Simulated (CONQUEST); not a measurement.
# Cu3N: 7 runs along one coordinate

System: Cu3N (4 atoms in the cell).
Method: Kohn-Sham DFT of a periodic cell, PBE, PseudoDojo NC PBE, no spin polarisation (CONQUEST 1.3).

The 7 runs differ only in the geometry, by an even scaling of the cell at fixed fractional positions. The structure derives from an entry of the Crystallography Open Database.

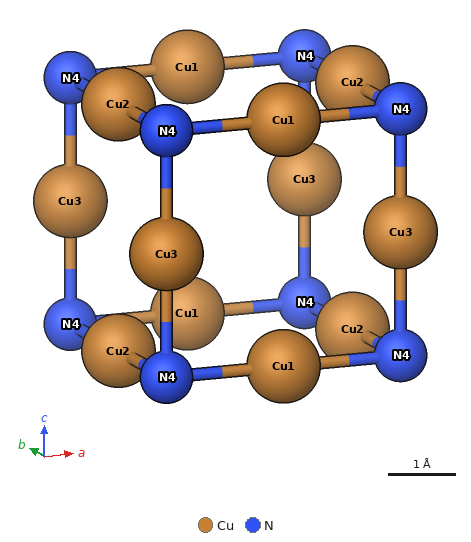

Figure 1. The structure of run 4 (ball-and-stick view of the cell of the calculation, seen slightly off an axis; atoms are numbered from 1 in the order of the input).

**Input of run 4**
```
IO.Title Cu3N
IO.Coordinates coords.dat
IO.FractionalAtomicCoords T
IO.Iprint 2
IO.Iprint_init 1
General.NumberOfSpecies 2
General.PseudopotentialType hamann
AtomMove.TypeOfRun static
AtomMove.FullStress T
Grid.PointsAlongX 40
Grid.PointsAlongY 40
Grid.PointsAlongZ 40
DM.SolutionMethod diagon
Diag.MPMesh T
Diag.GammaCentred T
Diag.MPMeshX 7
Diag.MPMeshY 7
Diag.MPMeshZ 7
Diag.kT 0.00183747
minE.SCTolerance 1e-6
SC.MaxIters 100
IO.AtomChargeOutput T
%block ChemicalSpeciesLabel
1 63.550 Cu
2 14.010 N
%endblock
```

Command:
```bash
Conquest
```

Lattice vectors (Å) and fractional positions of run 4:
```
   3.807000    0.000000    0.000000
   0.000000    3.807000    0.000000
   0.000000    0.000000    3.807000
Cu  0.500000  0.000000  0.000000
Cu  0.000000  0.500000  0.000000
Cu  0.000000  0.000000  0.500000
N   0.000000  0.000000  0.000000
```

Run 2 has the same physical settings and fractional positions; its lattice vectors (Å) are:
```
   3.755548    0.000000    0.000000
   0.000000    3.755548    0.000000
   0.000000    0.000000    3.755548
```

**Results, with one run withheld**

| run | volume per atom (Å³) | free energy per atom, from the lowest run given (meV) | pressure (GPa) | gap on the mesh (eV) |
| --- | --- | --- | --- | --- |
| 1 | 12.966 | 50.53 | 12.61 | 1.00 |
| 2 | 13.242 | ? | ? | ? |
| 3 | 13.518 | 15.44 | 7.41 | 1.06 |
| 4 | 13.794 | 5.76 | 3.90 | 1.10 |
| 5 | 14.070 | 1.32 | 1.53 | 1.13 |
| 6 | 14.346 | 0.00 | −0.07 | 1.12 |
| 7 | 14.622 | 1.92 | −2.09 | 1.06 |

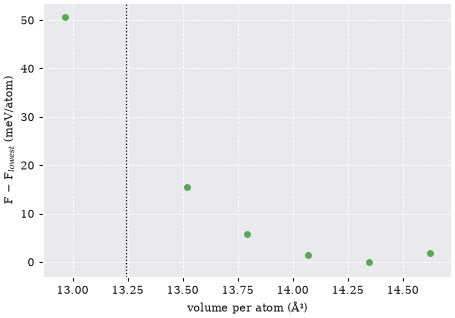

Figure 2. Free energy per atom of the runs given; the dotted line marks run 2.

Estimate the energy of run 2 from the others.

A cubic polynomial in V^(−2/3) (the Birch–Murnaghan form), fitted to the 6 runs given, misses them by at most 0.26 meV per atom. With x = V^(−2/3) − 0.17324 Å⁻², it reads F = 4.3073 + 2515.1 x + 3.7998e+05 x² + 4.4686e+06 x³ (meV per atom). At run 2 it gives 29.82 meV per atom, and the run itself gives 30.87. The slope of the fit gives a pressure −dF/dV of 10.13 GPa there, and the run prints 10.37 GPa. The two needn't agree exactly: the fit is approximate, and the printed stress carries an error of its own. The fit has its minimum at 14.303 Å³ per atom, where V d²F/dV² gives 95.4 GPa: the bulk modulus at this level, since symmetry fixes the shape and the positions. The gap on the mesh lies between 1.00 eV (run 1) and 1.13 eV (run 5); run 2 has 1.03 eV. These are gaps of this functional on this mesh, which can miss the band edges; they aren't the measured gap.

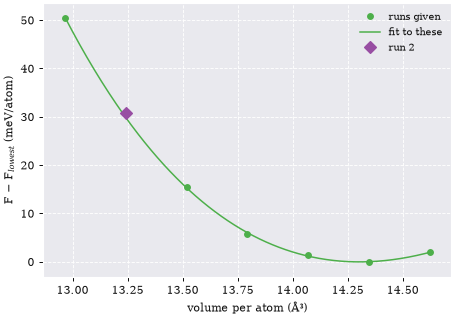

Figure 3. The fit and the withheld run.

**Some lines of the output (run 2)**
```
[...]
      Using Fermi-Dirac smearing
          Free Energy (E-TS)               :      -579.289942400201767 Ha
          DFT Total Energy                 :      -578.639562621978939 Ha
          DFT Total Energy                 :      -578.897060553659912 Ha
          DFT Total Energy                 :      -579.112155280956586 Ha
          Free Energy (E-TS)               :      -579.116355722880485 Ha
          DFT Total Energy                 :      -579.114233829627551 Ha
          Free Energy (E-TS)               :      -579.115987155772132 Ha
          DFT Total Energy                 :      -579.114955606888884 Ha
          DFT Total Energy                 :      -579.115650086737332 Ha
          DFT Total Energy                 :      -579.115650648570181 Ha
          DFT Total Energy                 :      -579.115651377465269 Ha
      |* DFT total energy        =      -579.115651377465269 Ha
    force: Average pressure:     10.36587178 GPa
```

Notes: With a small basis of atomic orbitals these values can differ much from converged plane-wave results.

Run times: 7 timed runs behind this (PBE equation of state) took 49 to 64 s of wall time each (median 52 s), on one thread of AMD EPYC 9R45 (Zen 5). The hosts were shared with other jobs, which can slow a run.
